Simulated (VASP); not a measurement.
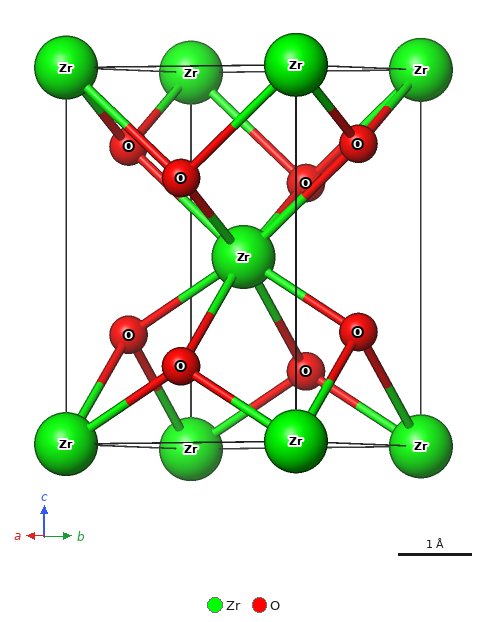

**Figure 1.** The input geometry (ball-and-stick view of the cell of the calculation, seen at an oblique angle). Near neighbours in the crystal (not all of them lie inside the picture): Zr has 8 O at 2.08 to 2.37 Å; O has 4 Zr at 2.08 to 2.37 Å.

## ZrO2: dielectric calculation

System: ZrO2 (6 atoms in the cell).
Method: Kohn-Sham DFT of a periodic cell, LDA, VASP PAW LDA potentials, recommended, no spin polarisation (VASP 6.6.1).

The structure derives from an entry of the Crystallography Open Database. It belongs to a series of runs on one base structure; here: grid = ENCUT=250 k=6x6x4 EDIFF=1e-08 PREC=Accurate LREAL=False SIGMA=0.01.

**INCAR**
```
PREC = Accurate ; ENCUT = 250
EDIFF = 1E-8 ; ISMEAR = 0
SIGMA = 0.01 ; LREAL = False
LASPH = True ; NELM = 100
ALGO = Normal ; ISIF = 2
LWAVE = False ; LCHARG = False
GGA = CA ; LEPSILON = True
```

**KPOINTS**
```
Automatic mesh
0
Gamma
  6 6 4
```

**POSCAR**
```
ZrO2
1.0
    3.5961000000      0.0000000000      0.0000000000
    0.0000000000      3.5961000000      0.0000000000
    0.0000000000      0.0000000000      5.1770000000
Zr O
2 4
Direct
    0.5000000000      0.5000000000      0.5000000000
    0.0000000000      0.0000000000      0.0000000000
    0.5000000000      0.0000000000      0.7970000000
    0.5000000000      0.0000000000      0.2970000000
    0.0000000000      0.5000000000      0.7030000000
    0.0000000000      0.5000000000      0.2030000000
```

Run as:
```bash
cat potpaw_LDA.64/Zr_sv/POTCAR potpaw_LDA.64/O/POTCAR > POTCAR
mpirun -np 1 vasp_std > vasp.out
```

**OSZICAR**
```
N       E                     dE             d eps       ncg     rms          rms(c)
DAV:   1     0.268252830501E+03    0.26825E+03   -0.18617E+04  1720   0.102E+03
DAV:   2    -0.554649725775E+02   -0.32372E+03   -0.31366E+03  2256   0.339E+02
DAV:   3    -0.722113329372E+02   -0.16746E+02   -0.16691E+02  2504   0.718E+01
DAV:   4    -0.729423404531E+02   -0.73101E+00   -0.73051E+00  2328   0.122E+01
DAV:   5    -0.729522192767E+02   -0.98788E-02   -0.98754E-02  2156   0.158E+00    0.376E+01
DAV:   6    -0.648974212565E+02    0.80548E+01   -0.32856E+01  1832   0.372E+01    0.173E+01
DAV:   7    -0.644891622054E+02    0.40826E+00   -0.29385E+00  2576   0.914E+00    0.698E+00
DAV:   8    -0.643668117138E+02    0.12235E+00   -0.24962E-01  1816   0.347E+00    0.114E+00
DAV:   9    -0.643601136145E+02    0.66981E-02   -0.36016E-02  2204   0.965E-01    0.389E-01
DAV:  10    -0.643594081026E+02    0.70551E-03   -0.10516E-02  1956   0.761E-01    0.155E-01
[... 221 further cycles ...]
RMM:  10    -0.786445839888E+00   -0.66015E-04   -0.58802E-05  3812   0.171E-02    0.147E-03
RMM:  11    -0.786420324383E+00    0.25516E-04   -0.10232E-04  3932   0.853E-03    0.243E-03
RMM:  12    -0.786430368916E+00   -0.10045E-04   -0.22119E-05  3948   0.446E-03    0.144E-03
RMM:  13    -0.786444257540E+00   -0.13889E-04   -0.26104E-05  3756   0.257E-03    0.385E-04
RMM:  14    -0.786439522198E+00    0.47353E-05   -0.23263E-06  3782   0.155E-03    0.543E-04
RMM:  15    -0.786441615711E+00   -0.20935E-05   -0.10999E-06  3868   0.890E-04    0.361E-04
RMM:  16    -0.786446762443E+00   -0.51467E-05    0.42284E-07  3285   0.655E-04    0.624E-05
RMM:  17    -0.786446468161E+00    0.29428E-06    0.72013E-08  3553   0.353E-04    0.305E-05
RMM:  18    -0.786446494469E+00   -0.26309E-07    0.13030E-06  2534   0.219E-04    0.209E-05
RMM:  19    -0.786447008045E+00   -0.51358E-06   -0.10234E-06  2496   0.160E-04    0.888E-06
```

**Parts of OUTCAR**
```
PREC = Accurate
   ENCUT = 250
   EDIFF = 1E-8
   ISMEAR = 0
   LREAL = False
   LASPH = True
   NELM = 100
   ISIF = 2
   GGA = CA
   LEPSILON = True

 Found     30 irreducible k-points:

 Following reciprocal coordinates:
            Coordinates               Weight
  0.000000  0.000000  0.000000      1.000000
  0.166667  0.000000  0.000000      4.000000
  0.333333  0.000000  0.000000      4.000000
  0.500000  0.000000  0.000000      2.000000
  0.166667  0.166667  0.000000      4.000000
  0.333333  0.166667  0.000000      8.000000
   k-points           NKPTS =     30   k-points in BZ     NKDIM =     30   number of bands    NBANDS=     28
   number of dos      NEDOS =    301   number of ions     NIONS =      6
   total plane-waves  NPLWV =  11200
   dimension x,y,z NGX =    20 NGY =   20 NGZ =   28
   dimension x,y,z NGXF=    40 NGYF=   40 NGZF=   56
   ions per type =               2   4
   NGX,Y,Z   is equivalent  to a cutoff of   9.25,  9.25,  8.99 a.u.
   NGXF,Y,Z  is equivalent  to a cutoff of  18.49, 18.49, 17.98 a.u.
 SYSTEM =  unknown system
   PREC   = accura    normal or accurate (medium, high low for compatibility)
   ISTART =      0    job   : 0-new  1-cont  2-samecut
   ICHARG =      2    charge: 1-file 2-atom 10-const
   ISPIN  =      1    spin polarized calculation?
   LNONCOLLINEAR =      F non collinear calculations
   LSORBIT =      F    spin-orbit coupling
   LASPH  =      T    aspherical Exc in radial PAW
   ENCUT  =  250.0 eV  18.37 Ry    4.29 a.u.   4.64  4.64  6.67*2*pi/ulx,y,z
   NELM   =    100;   NELMIN=  2; NELMDL= -5     # of ELM steps
   EDIFF  = 0.1E-07   stopping-criterion for ELM
   LREAL  =      F    real-space projection
   EDIFFG = 0.1E-06   stopping-criterion for IOM
   NSW    =      0    number of steps for IOM
   IBRION =     -1    ionic relax: 0-MD 1-quasi-New 2-CG
   NFREE  =      0    steps in history (QN), initial steepest desc. (CG)
   ISIF   =      2    stress and relaxation
   ISYM   =      2    0-nonsym 1-usesym 2-fastsym
   POTIM  = 0.5000    time-step for ionic-motion
   TEBEG  =    0.0;   TEEND  =   0.0 temperature during run
   PSTRESS=    0.0 pullay stress
   NELECT =      48.0000    total number of electrons
   NUPDOWN=      -1.0000    fix difference up-down
   EMIN   =  10.00;   EMAX   =-10.00  energy-range for DOS
   EFERMI =   0.00;   METHOD = LEGACY
   ISMEAR =     0;   SIGMA  =   0.01  broadening in eV -4-tet -1-fermi 0-gaus
   EFERMI_NEDOS =   21; number of points for ismear=-14 and -15
   IALGO  =     38    algorithm
   IMIX   =      4    mixing-type and parameters
     AMIX     =   0.40;   BMIX     =  1.00
     AMIX_MAG =   1.60;   BMIX_MAG =  1.00
  volume/ion in A,a.u.               =      11.16        75.30
  Fermi-wavevector in a.u.,A,eV,Ry     =   1.465237  2.768897 29.210631  2.146921
  Thomas-Fermi vector in A             =   2.581118
   LORBIT       =      0    0 simple, 1 ext, 2 COOP (PROOUT), +10 PAW based schemes
   GGA     = CA    functional components
   LHFCALC =     F    Hartree Fock is set to
   AEXX    =    0.0000 exact exchange contribution
   IVDW    =     0    specifies the selected vdW correction
   LEPSILON=     T    determine dielectric tensor
   LRPA    =     F    only Hartree local field effects (RPA)
 non-spin polarized calculation
 Gauss-broadening in eV      SIGMA  =   0.01
  energy-cutoff  :      250.00
  volume of cell :       66.95
 maximum number of plane-waves:       617
 NGX is ok and might be reduce to    20
   NGX =  9   NGY =  9   NGZ = 13

--------------------------------------- Ionic step        1  -------------------------------------------

 number of electron      48.0000059 magnetization

 E-fermi :   6.3332     XC(G=0): -12.1932     alpha+bet :-15.4904

 val. band max:        6.1925203706   @ k =   0.1667   0.0000   0.0000
 cond. band min:      10.1024538645   @ k =   0.0000   0.0000   0.0000
 fundamental gap:      3.9099334940
 Fermi energy:         6.3332192602

 k-point     1 :       0.0000    0.0000    0.0000
  band No.  band energies     occupation
      1     -40.8798      2.00000
      2     -40.8202      2.00000
      3     -19.6698      2.00000
      4     -19.0894      2.00000
      5     -19.0894      2.00000
      6     -18.9542      2.00000
      7     -18.9248      2.00000
      8     -18.9248      2.00000
      9     -11.5386      2.00000
     10     -10.3408      2.00000
     11      -9.6303      2.00000
     12      -9.3263      2.00000
     13       0.9479      2.00000
     14       1.4091      2.00000
     15       1.4980      2.00000
     16       1.4980      2.00000
     17       3.5632      2.00000
     18       3.5632      2.00000
     19       4.6808      2.00000
     20       4.6808      2.00000
     21       5.3836      2.00000
     22       5.9314      2.00000
     23       5.9314      2.00000
     24       6.0958      2.00000
     25      10.1025      0.00000
     26      10.5946      0.00000
     27      11.2005      0.00000
     28      11.3933      0.00000

 k-point     2 :       0.1667    0.0000    0.0000
  band No.  band energies     occupation
      1     -40.8716      2.00000
      2     -40.8196      2.00000
      3     -19.6040      2.00000
      4     -19.2079      2.00000
      5     -19.0738      2.00000
      6     -19.0647      2.00000
      7     -18.9722      2.00000
      8     -18.9311      2.00000
      9     -11.2844      2.00000
     10     -10.2291      2.00000
     11      -9.6622      2.00000
     12      -9.4417      2.00000
     13       1.0011      2.00000
     14       1.4885      2.00000
     15       1.6884      2.00000
     16       2.2052      2.00000
     17       3.2504      2.00000
     18       3.5351      2.00000
     19       4.4551      2.00000
     20       4.6524      2.00000
     21       5.3821      2.00000
     22       5.4119      2.00000
     23       5.8384      2.00000
     24       6.1925      2.00000
     25      10.5496      0.00000
     26      10.7713      0.00000
     27      11.0843      0.00000
     28      11.4212      0.00000

 k-point     3 :       0.3333    0.0000    0.0000
  band No.  band energies     occupation
      1     -40.8518      2.00000
      2     -40.8211      2.00000
      3     -19.4543      2.00000
      4     -19.4154      2.00000
      5     -19.3126      2.00000
      6     -19.0569      2.00000
      7     -19.0340      2.00000
      8     -18.9518      2.00000
      9     -10.7112      2.00000
     10     -10.1091      2.00000
     11      -9.7513      2.00000
     12      -9.6099      2.00000
     13       1.5037      2.00000
     14       1.7494      2.00000
     15       2.2453      2.00000
     16       2.8689      2.00000
     17       3.5402      2.00000
     18       3.6382      2.00000
     19       3.8474      2.00000
     20       4.1798      2.00000
     21       4.5711      2.00000
     22       5.3198      2.00000
     23       5.7795      2.00000
     24       6.1619      2.00000
     25      10.7053      0.00000
     26      10.7502      0.00000
     27      11.2354      0.00000
     28      11.5008      0.00000

 k-point     4 :       0.5000    0.0000    0.0000
  band No.  band energies     occupation
      1     -40.8321      2.00000
      2     -40.8321      2.00000
      3     -19.4957      2.00000
      4     -19.4957      2.00000
      5     -19.2153      2.00000
      6     -19.2153      2.00000
      7     -18.9883      2.00000
      8     -18.9883      2.00000
      9     -10.2712      2.00000
     10     -10.2712      2.00000
     11      -9.7312      2.00000
     12      -9.7312      2.00000
     13       1.7732      2.00000
     14       1.7732      2.00000
     15       3.0013      2.00000
     16       3.0013      2.00000
     17       3.3331      2.00000
     18       3.3331      2.00000
     19       3.9454      2.00000
     20       3.9454      2.00000
     21       4.6853      2.00000
     22       4.6853      2.00000
     23       6.0199      2.00000
     24       6.0199      2.00000
     25      10.5285      0.00000
     26      10.5285      0.00000
     27      11.5210      0.00000
     28      11.5210      0.00000

 k-point     5 :       0.1667    0.1667    0.0000
  band No.  band energies     occupation
      1     -40.8635      2.00000
      2     -40.8188      2.00000
      3     -19.5440      2.00000
      4     -19.2661      2.00000
      5     -19.1514      2.00000
      6     -19.1184      2.00000
      7     -18.9839      2.00000
      8     -18.9829      2.00000
      9     -11.0304      2.00000
     10     -10.0922      2.00000
     11      -9.7192      2.00000
     12      -9.5567      2.00000
     13       1.1802      2.00000
     14       1.6048      2.00000
     15       1.8298      2.00000
     16       2.6238      2.00000
     17       2.8802      2.00000
     18       3.8157      2.00000
     19       3.8743      2.00000
     20       4.5274      2.00000
     21       5.1051      2.00000
     22       5.7329      2.00000
     23       5.8786      2.00000
     24       6.1135      2.00000
     25      10.7550      0.00000
     26      10.9892      0.00000
     27      11.1136      0.00000
     28      11.3895      0.00000

 k-point     6 :       0.3333    0.1667    0.0000
  band No.  band energies     occupation
      1     -40.8451      2.00000
      2     -40.8190      2.00000
      3     -19.4519      2.00000
      4     -19.4231      2.00000
      5     -19.3546      2.00000
      6     -19.1133      2.00000
      7     -19.0411      2.00000
      8     -19.0175      2.00000
      9     -10.4754      2.00000
     10      -9.9516      2.00000
     11      -9.8268      2.00000
     12      -9.7176      2.00000
     13       1.7523      2.00000
     14       1.9135      2.00000
     15       2.1384      2.00000
     16       2.3354      2.00000
     17       2.9218      2.00000
     18       3.8903      2.00000
     19       3.9790      2.00000
     20       4.1298      2.00000
     21       5.0864      2.00000
     22       5.5999      2.00000
     23       5.8112      2.00000
     24       6.1223      2.00000
     25      10.8619      0.00000
     26      10.9939      0.00000
     27      11.2871      0.00000
     28      11.3655      0.00000

 [... further k-points ...]

  FORCE on cell =-STRESS in cart. coord.  units (eV):
  Direction    XX          YY          ZZ          XY          YZ          ZX
  --------------------------------------------------------------------------------------
  -------------------------------------------------------------------------------------
  Total      -42.5821544    -42.5821544    -42.5173179      0.0000000      0.0000000      0.0000000
  in kB    -1019.0524261  -1019.0524261  -1017.5007955      0.0000000      0.0000000      0.0000000
  external PRESSURE =   -1018.5352159 kB  Pullay stress =       0.0000000 kB

 VOLUME and BASIS-vectors are now :
 -----------------------------------------------------------------------------
  energy-cutoff  :      250.00
  volume of cell :       66.95
      direct lattice vectors                 reciprocal lattice vectors
     3.596100000  0.000000000  0.000000000     0.278079030  0.000000000  0.000000000
     0.000000000  3.596100000  0.000000000     0.000000000  0.278079030  0.000000000
     0.000000000  0.000000000  5.177000000     0.000000000  0.000000000  0.193162063

 POSITION                                       TOTAL-FORCE (eV/Angst)
 -----------------------------------------------------------------------------------
      1.79805      1.79805      2.58850        -0.000000      0.000000     -0.000000
      0.00000      0.00000      0.00000         0.000000     -0.000000     -0.000000
      1.79805      0.00000      4.12607        -0.000000      0.000000      0.116952
      1.79805      0.00000      1.53757         0.000000      0.000000      0.116952
      0.00000      1.79805      3.63943         0.000000     -0.000000     -0.116952
      0.00000      1.79805      1.05093        -0.000000     -0.000000     -0.116952
 -----------------------------------------------------------------------------------
    total drift:                                0.000000      0.000000      0.000000

  FREE ENERGIE OF THE ION-ELECTRON SYSTEM (eV)
  ---------------------------------------------------
  free  energy   TOTEN  =       -64.3593189986 eV

  energy  without entropy=      -64.3593189986  energy(sigma->0) =      -64.35931900

 HEAD OF MICROSCOPIC STATIC DIELECTRIC TENSOR (INDEPENDENT PARTICLE, excluding Hartree and local field effects)
 ------------------------------------------------------
           5.847036     0.000000     0.000000
           0.000000     5.847036     0.000000
           0.000000     0.000000     5.328873
 ------------------------------------------------------

 Free energy of the ion-electron system (eV)
  ---------------------------------------------------
  ---------------------------------------------------
  free energy    TOTEN  =        -0.89320369 eV

  energy without entropy =       -0.89320369

------------------------ aborting loop because EDIFF is reached ----------------------------------------

--------------------------------------- Ionic step        2  -------------------------------------------

------------------------ aborting loop because EDIFF is reached ----------------------------------------

--------------------------------------- Ionic step        3  -------------------------------------------

 Free energy of the ion-electron system (eV)
  ---------------------------------------------------
  ---------------------------------------------------
  free energy    TOTEN  =        -0.78644701 eV

  energy without entropy =       -0.78644701

------------------------ aborting loop because EDIFF is reached ----------------------------------------

 PIEZOELECTRIC TENSOR FIELD DIRECTION 3  (e Angst)
 -----------------------------------------------------------------------------
     0.00074  0.00000  0.00000           ( -0.00001  0.00000  0.00000)
     0.00000  0.00074  0.00000           (  0.00000 -0.00001  0.00000)
     0.00000  0.00000 -0.00040           (  0.00000  0.00000 -0.00006)

 PIEZOELECTRIC TENSOR FIELD DIRECTION 3  (C/m^2)
 -----------------------------------------------------------------------------
     0.00018  0.00000  0.00000
     0.00000  0.00018  0.00000
     0.00000  0.00000 -0.00010

 MACROSCOPIC STATIC DIELECTRIC TENSOR (including local field effects in DFT)
 ------------------------------------------------------
           5.641158     0.000000     0.000000
           0.000000     5.641158     0.000000
           0.000000     0.000000     5.079908
 ------------------------------------------------------

 PIEZOELECTRIC TENSOR (including local field effects)  for field in x, y, z        (e  Angst)
          XX          YY          ZZ          XY          YZ          ZX
  --------------------------------------------------------------------------------
  x     0.00000     0.00000     0.00000     0.00000     0.00000     0.00000
  y    -0.00000     0.00000     0.00000     0.00000     0.00000     0.00000
  z     0.00000     0.00000     0.00000     0.00000     0.00000     0.00000

 PIEZOELECTRIC TENSOR (including local field effects)  for field in x, y, z        (C/m^2)
          XX          YY          ZZ          XY          YZ          ZX
  --------------------------------------------------------------------------------
  x     0.00000     0.00000     0.00000     0.00000     0.00000     0.00000
  y    -0.00000     0.00000     0.00000     0.00000     0.00000     0.00000
  z     0.00000     0.00000     0.00000     0.00000     0.00000     0.00000

 BORN EFFECTIVE CHARGES (including local field effects) (in |e|, cummulative output)
 ---------------------------------------------------------------------------------
 ion    1
    1     5.62796     0.00000    -0.00000
    2     0.00000     5.62796     0.00000
    3     0.00000     0.00000     4.87264
 ion    2
    1     5.62796     0.00000    -0.00000
    2     0.00000     5.62796     0.00000
    3     0.00000     0.00000     4.87264
 ion    3
    1    -3.55800     0.00000     0.00000
    2     0.00000    -2.06996     0.00000
    3     0.00000     0.00000    -2.43632
 ion    4
    1    -2.06996     0.00000    -0.00000
    2     0.00000    -3.55800     0.00000
    3     0.00000     0.00000    -2.43632
 ion    5
    1    -3.55800     0.00000     0.00000
    2     0.00000    -2.06996     0.00000
    3     0.00000     0.00000    -2.43632
 ion    6
    1    -2.06996     0.00000    -0.00000
    2     0.00000    -3.55800     0.00000
    3     0.00000     0.00000    -2.43632
```

**CONTCAR**
```
ZrO2
   1.00000000000000
     3.5960999999999999    0.0000000000000000    0.0000000000000000
     0.0000000000000000    3.5960999999999999    0.0000000000000000
     0.0000000000000000    0.0000000000000000    5.1769999999999996
  Zr              O
     2     4
Direct
     0.5000000000000000    0.5000000000000000    0.5000000000000000
     0.0000000000000000    0.0000000000000000    0.0000000000000000
     0.5000000000000000    0.0000000000000000    0.7969999999999970
     0.5000000000000000    0.0000000000000000    0.2969999999999970
     0.0000000000000000    0.5000000000000000    0.7030000000000030
     0.0000000000000000    0.5000000000000000    0.2030000000000030

  0.00000000E+00  0.00000000E+00  0.00000000E+00
  0.00000000E+00  0.00000000E+00  0.00000000E+00
  0.00000000E+00  0.00000000E+00  0.00000000E+00
  0.00000000E+00  0.00000000E+00  0.00000000E+00
  0.00000000E+00  0.00000000E+00  0.00000000E+00
  0.00000000E+00  0.00000000E+00  0.00000000E+00
```

**Key numbers**

| quantity | value |
| --- | --- |
| outcome | converged |
| space group (tolerance 0.01 Å) | P4₂/nmc (137) |
| electrons treated | 48 |
| Fermi energy of the self-consistent step | 6.333 eV |
| gap on the k-point mesh | 3.91 eV |
| ε∞ (xx, yy, zz) | 5.64, 5.64, 5.08 |
| hardware | 1 thread of Intel Xeon (Sapphire Rapids), 64 GiB of memory available, shared host |
| wall time | 3.9 min |
| peak memory | 0.19 GiB |

**Remarks**

Settings chosen away from the usual ones: grid = ENCUT=250 k=6x6x4 EDIFF=1e-08 PREC=Accurate LREAL=False SIGMA=0.01. The settings depart from the standard set-up of this series, which can bear on the numbers.
